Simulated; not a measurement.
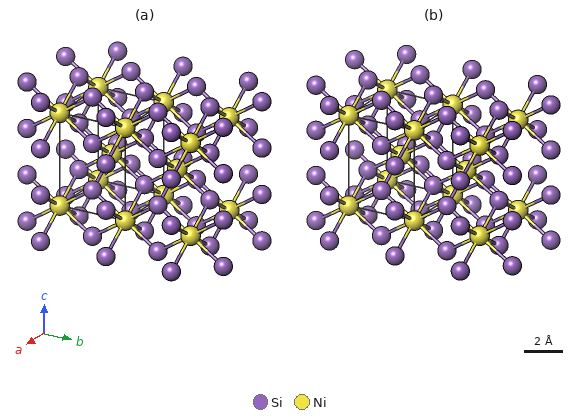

The structure of a crystal of Si$_{2}$Ni (set up in I4/mmm) before (left) and after (right) a relaxation, at one scale.

A ball-and-stick model of the cell of the calculation, repeated 1 × 2 × 1 with one cell outlined, seen from a free direction.

Case: biaxial strain in the a-b plane of +4.0 %; c and atoms relaxed.

Theory: DFT PBE, scalar-relativistic, plane waves, PAW.

Input file:
```yaml
crystal:
  lattice:
    - [2.8323302291, 2.8323302291, 0.0]
    - [-2.8323302291, 2.8323302291, 0.0]
    - [0.0, 0.0, 5.3160659684]
  atoms:
    - { symbol: Si, position: [0.0, 0.5, 0.75] }
    - { symbol: Si, position: [0.5, 0.0, 0.75] }
    - { symbol: Si, position: [0.5, 0.0, 0.25] }
    - { symbol: Si, position: [0.0, 0.5, 0.25] }
    - { symbol: Ni, position: [0.0, 0.0, 0.0] }
    - { symbol: Ni, position: [0.5, 0.5, 0.5] }
basis:
  ecutwfc: 420
kpoints:
  mp_grid: { grid: [10, 10, 8] }
hamiltonian:
  xc: pbe
scf:
  occupations: { method: gaussian, width: 0.1 }
output:
  forces: true
  stress: true
  eigenvalues: true
relax:
  adjacent_minimum: "off"
  f_tol: 0.008
  max_steps: 40
  cell: { stress_tol: 0.015, fix: [a, b, gamma] }
```

Launched with:
```bash
dft run input.yaml --threads 1 --pin off --max-ram 2560MiB --backend cpu --events-out ev --progress --plain --runs-dir out
```

Q: Summarise the run.

A: The atoms keep their places relative to the cell (all moves are under 0.005 Å). The volume changes by −2.8 %, with a = b unchanged at 4.006 Å, c 5.316 → 5.170 Å (−2.8 %). Near-neighbour distances that change, for instance: Si1–Ni5 2.404 → 2.384 Å. The space group stays I4/mmm (No. 139). Over 3 accepted moves (4 points after the start) the energy falls by 5.6 meV per atom. All forces vanish by symmetry, so only the cell relaxes. The pressure goes from −6.95 to −3.75 GPa. At 1 point the geometry stayed and the basis and grid were re-selected for the new cell (energy shift of 0.1 meV per atom at most each time). Cost: 36 s on 1 thread of Intel(R) Xeon(R) 6975P-C (Granite Rapids), with other jobs on the host, peak memory 0.57 GiB.
